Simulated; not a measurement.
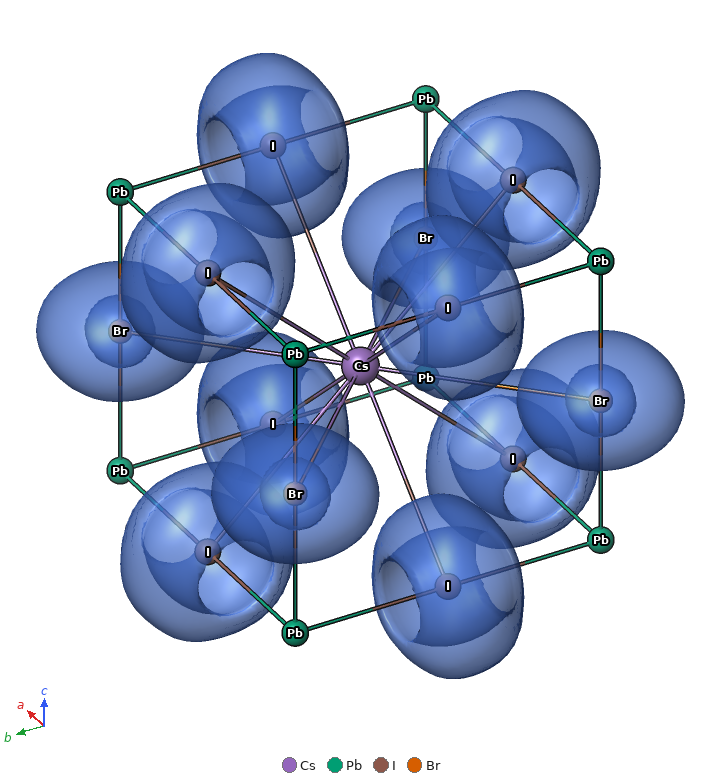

Figure. CsPbI$_{2}$Br. Isosurface of the ELF at 0.7 (blue), seen at an oblique angle. Only the valence region is drawn (cores and ρ < 0.01 e/Å³ removed). Sticks mark near contacts.

Space group P4/mmm; a structure from a database of computed crystals, not necessarily the ambient phase.

Theory: DFT LDA, scalar-relativistic, plane waves, PAW.

Core electrons are frozen (PAW), and the valence fields are smoothed inside the atomic spheres.

Question: What do the ELF domains correspond to?

Answer: The ELF exceeds this value in one region wrapped around Br (its valence shell) and two regions wrapped around I (the valence shell of each), counted in one cell of 5 atoms. Regions shared between cells count once. Profiles from the grid: Pb–Br (2.88 Å): the ELF is about 0.25 at the midpoint. Pb–I (3.08 Å): the ELF is about 0.30 at the midpoint.

Run time: the LDA single point behind this (5 atoms in its input) took 20 s on one thread of Intel Xeon Platinum 8175M (Skylake/Cascade Lake), with a peak memory of 0.56 GiB. The host was shared, so the time is rough. The program was a development build.
